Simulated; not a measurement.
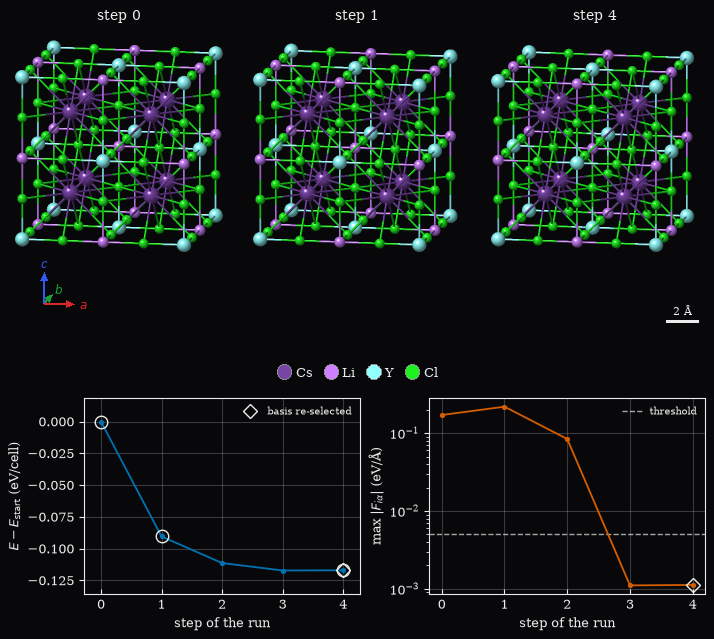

Frames of a relaxation of crystalline Cs2LiYCl6 (set up in Fm-3m), marked on the history of the run. A ball-and-stick model of the conventional cell (4 times the calculation's cell), seen slightly off an axis. Lengths and directions refer to the drawn axes.

The calculation used DFT PBEsol, scalar-relativistic, plane waves, PAW.

Input file:
```yaml
crystal:
  lattice:
    - [0.0, 5.31383, 5.31383]
    - [5.31383, 0.0, 5.31383]
    - [5.31383, 5.31383, 0.0]
  atoms:
    - { symbol: Cs, position: [0.75, 0.75, 0.75] }
    - { symbol: Cs, position: [0.25, 0.25, 0.25] }
    - { symbol: Li, position: [0.5, 0.5, 0.5] }
    - { symbol: "Y", position: [0.0, 0.0, 0.0] }
    - { symbol: Cl, position: [0.750319, 0.249681, 0.249681] }
    - { symbol: Cl, position: [0.249681, 0.249681, 0.750319] }
    - { symbol: Cl, position: [0.249681, 0.750319, 0.750319] }
    - { symbol: Cl, position: [0.249681, 0.750319, 0.249681] }
    - { symbol: Cl, position: [0.750319, 0.249681, 0.750319] }
    - { symbol: Cl, position: [0.750319, 0.750319, 0.249681] }
basis:
  ecutwfc: 420
kpoints:
  mp_grid: { grid: [4, 4, 4] }
hamiltonian:
  xc: pbesol
scf:
  occupations: { method: gaussian, width: 0.02 }
output:
  forces: true
  stress: true
  eigenvalues: true
  write_density: true
  write_potential: true
  elf: true
  volumetric_format: npy
relax:
  adjacent_minimum: "off"
  f_tol: 0.005
  max_steps: 80
  cell: { stress_tol: 0.05 }
```

Command:
```bash
dft run input.yaml --threads 8 --pin off --max-ram 16384MiB --backend cpu --events-out ev --progress --plain --runs-dir out
```

### What happens along the run?

After 3 accepted moves (4 points after the start) the energy has fallen by 0.117 eV per cell of the calculation. The largest force component goes from 0.17 to 0.0011 eV/Å. Pressure: −1.74 GPa at the start and −0.03 GPa at the end. The SCF was repeated once at an unchanged geometry on a basis and grid sized afresh for the cell, which shifted the energy by 0.2 meV per cell of the calculation at most. The largest moves relative to the cell, 0.022 Å, are those of Cl5, Cl6, Cl7, Cl8, Cl9 and Cl10. Cl10 goes along −c. Cs and Li and Y stay in place. Cell: a = b = c 10.628 → 10.365 Å (−2.5 %). Volume −7.2 %. Among the contacts that change: Cs1–Cl10 3.757 → 3.665 Å, Li3–Cl10 2.660 → 2.573 Å, Y4–Cl10 2.654 → 2.610 Å. The space group stays Fm-3m (No. 225). Cost: 7.1 s on 8 threads of Arm Neoverse V2, on a shared host, peak memory 0.99 GiB. Energy changes below include the shifts from bases selected anew. From step 0 to 1: volume −5.0 %, energy −90.4 meV per cell of the calculation. From step 1 to 4: Cl atoms move most (0.03 Å), volume −2.4 %, energy −26.6 meV per cell of the calculation.

```tsv
step	E − E(0), meV/atom	largest force component, eV/Å	pressure, GPa	volume, Å³/atom	note
0	0.00	0.1705	-1.74	30.009	
1	-9.04	0.2181	-0.14	28.514	
2	-11.13	0.0841	0.19	27.411	
3	-11.72	0.0011	-0.03	27.838	
4	-11.70	0.0011	-0.03	27.838	same geometry, new basis
```
